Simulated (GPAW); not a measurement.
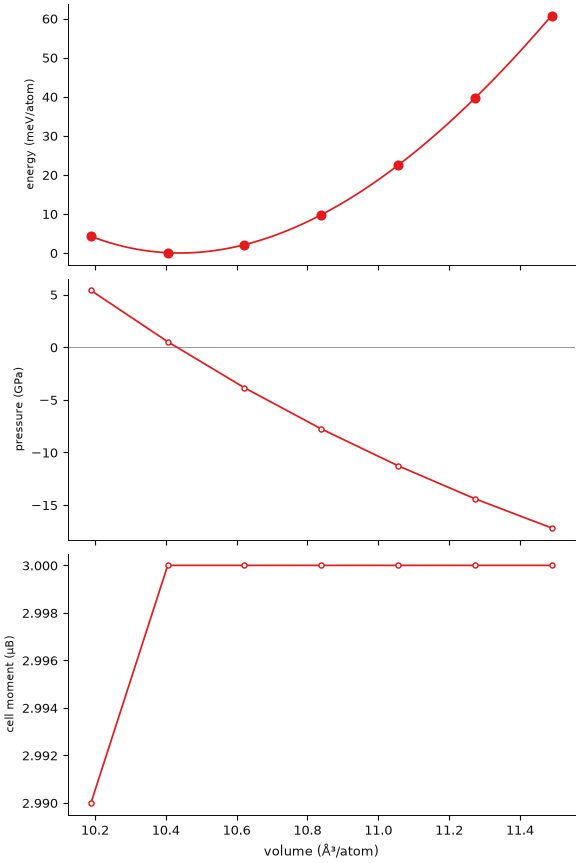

The picture above shows the energy, pressure and cell moment against volume for MnO₂, space group P-3m1 (No. 164).

Cell as given: a = 2.857 Å, b = 2.857 Å, c = 4.601 Å, α = 90.00°, β = 90.00°, γ = 120.00°; 3 atoms.

Method: PAW DFT in plane waves, on a grid or in atomic orbitals, collinear spins; energies at scaled volumes of the given cell, shape and fractions fixed, counted from the fit's minimum, third-order Birch-Murnaghan fit (GPAW 26.7.0). Level: LDA, collinear spin.

```
         setting                                 value
          k mesh                                 7×7×4
     occupations                           Fermi–Dirac
  smearing width                               0.05 eV
      potentials  GPAW PAW data sets (gpaw data 1.2.1)
     wave cutoff                                800 eV
program settings                              basis pw
```

Give the values behind the plot as a table.

```tsv
volume (Å³/atom)	energy (meV/atom)	pressure (GPa)	cell moment (μB)
10.19	4.27	5.40	2.99
10.41	0.08	0.53	3.00
10.62	2.14	-3.85	3.00
10.84	9.78	-7.76	3.00
11.06	22.46	-11.26	3.00
11.27	39.62	-14.39	3.00
11.49	60.78	-17.17	3.00
```

Caveats: shape and atomic fractions are frozen while scaling, which makes layered, chain and framework solids too stiff.

Time and hardware: the LDA equation of state behind this (3 atoms in its input) needed 20 min (wall time) on one thread of Intel Xeon at 2.5 GHz (Skylake/Cascade Lake). The host was shared with other jobs, which can slow a run.
